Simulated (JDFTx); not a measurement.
Electronic-structure run, with input and output: TiO2

- system: TiO2 (6 atoms in the cell)
- method: Kohn-Sham DFT of a periodic cell, PBEsol, PseudoDojo-SR-PBEsol-0.4.1-standard, no spin polarisation (JDFTx 1.7.0 (patched build))

The structure derives from a Materials Project entry.

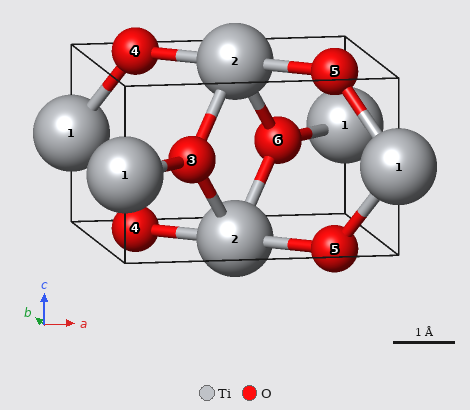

The structure as given in the input (ball-and-stick view of the cell of the calculation, seen slightly off an axis; atoms are numbered from 1 in the order of the input). An atom can appear more than once, as a periodic image.

**Results in brief**

| quantity | value |
| --- | --- |
| outcome | converged |
| space group (tolerance 0.01 Å) | P4₂/mnm (136) |
| electrons treated | 48 |
| gap on the band path | 1.85 eV |
| hardware | 1 thread of AMD EPYC (Zen 3), 32 GiB of memory available, shared host |
| wall time | 100 s |
| peak memory | 0.23 GiB |

**The input**
```
lattice \
    8.6924327600     0.0000000000     0.0000000000 \
    0.0000000000     8.6924327600     0.0000000000 \
    0.0000000000     0.0000000000     5.5921031727
coords-type Lattice
ion Ti     0.0000000000     0.0000000000     0.5000000000 1
ion Ti     0.5000000000     0.5000000000     0.0000000000 1
ion O      0.3043213200     0.3043213200     0.5000000000 1
ion O      0.1956786800     0.8043213200     0.0000000000 1
ion O      0.8043213200     0.1956786800     0.0000000000 1
ion O      0.6956786800     0.6956786800     0.5000000000 1

ion-species pseudo/Ti.upf
ion-species pseudo/O.upf
elec-cutoff 42 336
elec-ex-corr gga-PBEsol
elec-smearing Fermi 0.0018374661
elec-n-bands 32
electronic-minimize nIterations 30 energyDiffThreshold 1e-06
davidson-band-ratio 1.3
forces-output-coords Cartesian
include path.kpoints
symmetries none
fix-electron-density run.$VAR

dump-name bands.$VAR
dump End Ecomponents EigStats BandEigs Kpoints Forces
```

**File path.kpoints**
```
kpoint +0.0000000000 +0.0000000000 +0.0000000000 0.020000000000
kpoint +0.0000000000 +0.1666666667 +0.0000000000 0.020000000000
kpoint +0.0000000000 +0.3333333333 +0.0000000000 0.020000000000
kpoint +0.0000000000 +0.5000000000 +0.0000000000 0.020000000000
kpoint +0.1666666667 +0.5000000000 +0.0000000000 0.020000000000
kpoint +0.3333333333 +0.5000000000 +0.0000000000 0.020000000000
kpoint +0.5000000000 +0.5000000000 +0.0000000000 0.020000000000
kpoint +0.4166666667 +0.4166666667 +0.0000000000 0.020000000000
kpoint +0.3333333333 +0.3333333333 +0.0000000000 0.020000000000
kpoint +0.2500000000 +0.2500000000 +0.0000000000 0.020000000000
kpoint +0.1666666667 +0.1666666667 +0.0000000000 0.020000000000
kpoint +0.0833333333 +0.0833333333 +0.0000000000 0.020000000000
kpoint +0.0000000000 +0.0000000000 +0.0000000000 0.020000000000
kpoint +0.0000000000 +0.0000000000 +0.0833333333 0.020000000000
kpoint +0.0000000000 +0.0000000000 +0.1666666667 0.020000000000
kpoint +0.0000000000 +0.0000000000 +0.2500000000 0.020000000000
kpoint +0.0000000000 +0.0000000000 +0.3333333333 0.020000000000
kpoint +0.0000000000 +0.0000000000 +0.4166666667 0.020000000000
kpoint +0.0000000000 +0.0000000000 +0.5000000000 0.020000000000
kpoint +0.0000000000 +0.1250000000 +0.5000000000 0.020000000000
kpoint +0.0000000000 +0.2500000000 +0.5000000000 0.020000000000
kpoint +0.0000000000 +0.3750000000 +0.5000000000 0.020000000000
kpoint +0.0000000000 +0.5000000000 +0.5000000000 0.020000000000
kpoint +0.1250000000 +0.5000000000 +0.5000000000 0.020000000000
kpoint +0.2500000000 +0.5000000000 +0.5000000000 0.020000000000
kpoint +0.3750000000 +0.5000000000 +0.5000000000 0.020000000000
kpoint +0.5000000000 +0.5000000000 +0.5000000000 0.020000000000
kpoint +0.4285714286 +0.4285714286 +0.5000000000 0.020000000000
kpoint +0.3571428571 +0.3571428571 +0.5000000000 0.020000000000
kpoint +0.2857142857 +0.2857142857 +0.5000000000 0.020000000000
kpoint +0.2142857143 +0.2142857143 +0.5000000000 0.020000000000
kpoint +0.1428571429 +0.1428571429 +0.5000000000 0.020000000000
kpoint +0.0714285714 +0.0714285714 +0.5000000000 0.020000000000
kpoint +0.0000000000 +0.0000000000 +0.5000000000 0.020000000000
kpoint +0.0000000000 +0.5000000000 +0.0000000000 0.020000000000
kpoint +0.0000000000 +0.5000000000 +0.0714285714 0.020000000000
kpoint +0.0000000000 +0.5000000000 +0.1428571429 0.020000000000
kpoint +0.0000000000 +0.5000000000 +0.2142857143 0.020000000000
kpoint +0.0000000000 +0.5000000000 +0.2857142857 0.020000000000
kpoint +0.0000000000 +0.5000000000 +0.3571428571 0.020000000000
kpoint +0.0000000000 +0.5000000000 +0.4285714286 0.020000000000
kpoint +0.0000000000 +0.5000000000 +0.5000000000 0.020000000000
kpoint +0.5000000000 +0.5000000000 +0.0000000000 0.020000000000
kpoint +0.5000000000 +0.5000000000 +0.0714285714 0.020000000000
kpoint +0.5000000000 +0.5000000000 +0.1428571429 0.020000000000
kpoint +0.5000000000 +0.5000000000 +0.2142857143 0.020000000000
kpoint +0.5000000000 +0.5000000000 +0.2857142857 0.020000000000
kpoint +0.5000000000 +0.5000000000 +0.3571428571 0.020000000000
kpoint +0.5000000000 +0.5000000000 +0.4285714286 0.020000000000
kpoint +0.5000000000 +0.5000000000 +0.5000000000 0.020000000000
```

Command:
```bash
jdftx -c 1 -i bands.in -o bands.out
```

**The program's output**
```
*************** JDFTx 1.7.0 (patched build) ***************

Input parsed successfully to the following command list (including defaults):
[... the input with its defaults ...]

---------- Initializing the Grid ----------
R =
[      8.69243            0            0  ]
[            0      8.69243            0  ]
[            0            0       5.5921  ]
unit cell volume = 422.53
G =
[   0.722834          0          0  ]
[          0   0.722834          0  ]
[          0          0    1.12358  ]
Minimum fftbox size, Smin = [  72  72  48  ]
Chosen fftbox size, S = [  72  72  48  ]

---------- Initializing tighter grid for wavefunction operations ----------
R =
[      8.69243            0            0  ]
[            0      8.69243            0  ]
[            0            0       5.5921  ]
unit cell volume = 422.53
G =
[   0.722834          0          0  ]
[          0   0.722834          0  ]
[          0          0    1.12358  ]
Minimum fftbox size, Smin = [  52  52  36  ]
Chosen fftbox size, S = [  54  54  36  ]

---------- Exchange Correlation functional ----------
Initalized PBEsol GGA exchange.
Initalized PBEsol GGA correlation.

---------- Setting up pseudopotentials ----------
Width of ionic core gaussian charges (only for fluid interactions / plotting) set to 0

Reading pseudopotential file 'pseudo/Ti.upf':
  'Ti' pseudopotential, 'PBESOL' functional
  Generated using ONCVPSP code by D. R. Hamann
  12 valence electrons, 4 orbitals, 6 projectors, 1001 radial grid points, with lMax = 2
    3S    l: 0   occupation:  2.0   eigenvalue: -2.295026
    3P    l: 1   occupation:  6.0   eigenvalue: -1.424955
    3D    l: 2   occupation:  2.0   eigenvalue: -0.157121
    4S    l: 0   occupation:  2.0   eigenvalue: -0.164537
  Core radius for overlap checks: 1.61 bohrs.

Reading pseudopotential file 'pseudo/O.upf':
  'O' pseudopotential, 'PBESOL' functional
  Generated using ONCVPSP code by D. R. Hamann
  6 valence electrons, 2 orbitals, 5 projectors, 936 radial grid points, with lMax = 2
    2S    l: 0   occupation:  2.0   eigenvalue: -0.874950
    2P    l: 1   occupation:  4.0   eigenvalue: -0.329796
  Core radius for overlap checks: 1.39 bohrs.

Initialized 2 species with 6 total atoms.

Folded 50 k-points by 1x1x1 to 50 k-points.

---------- Setting up k-points, bands, fillings ----------
No reducable k-points.
Computing the number of bands and number of electrons
Calculating initial fillings.
nElectrons:  48.000000   nBands: 32   nStates: 50

----- Setting up reduced wavefunction bases (one per k-point) -----
average nbasis = 5493.520 , ideal nbasis = 5493.205

---------- Setting up ewald sum ----------
Optimum gaussian width for ewald sums = 2.220773 bohr.
Real space sum over 891 unit cells with max indices [  4  4  5  ]
Reciprocal space sum over 2475 terms with max indices [  7  7  5  ]

---------- Allocating electronic variables ----------
Reading n from file 'run.n' ... done
Initializing wave functions:  linear combination of atomic orbitals

----------- Band structure minimization -------------
Minimization will be done independently for each quantum number.

---- Minimization of quantum number:     0  [ +0.0000000 +0.0000000 +0.0000000 ]  0.040000000 ----
BandDavidson: Iter:   0  Eband: -0.134683513744776
BandDavidson: Iter:   1  Eband: -0.139932767487058  dEband: -5.249254e-03
BandDavidson: Iter:   2  Eband: -0.140812006586148  dEband: -8.792391e-04
BandDavidson: Iter:   3  Eband: -0.140959395867328  dEband: -1.473893e-04
[... 698 lines of inner loops ...]
BandDavidson: Iter:  11  Eband: -0.140336790996278  dEband: -1.698666e-06
BandDavidson: Iter:  12  Eband: -0.140337455981153  dEband: -6.649849e-07
BandDavidson: Converged (dEband<1.000000e-06)
	FillingsUpdate:  mu: +0.363779942  nElectrons: 48.000000

Dumping 'bands.eigStats' ...
	eMin: -1.750583 at state 0 ( [ +0.000000 +0.000000 +0.000000 ] spin 0 )
	HOMO: +0.330681 at state 0 ( [ +0.000000 +0.000000 +0.000000 ] spin 0 )
	mu  : +0.363780
	LUMO: +0.398619 at state 12 ( [ +0.000000 +0.000000 +0.000000 ] spin 0 )
	eMax: +0.575093 at state 12 ( [ +0.000000 +0.000000 +0.000000 ] spin 0 )
	HOMO-LUMO gap: +0.067937
	Optical gap  : +0.067937 at state 12 ( [ +0.000000 +0.000000 +0.000000 ] spin 0 )
Done!
```
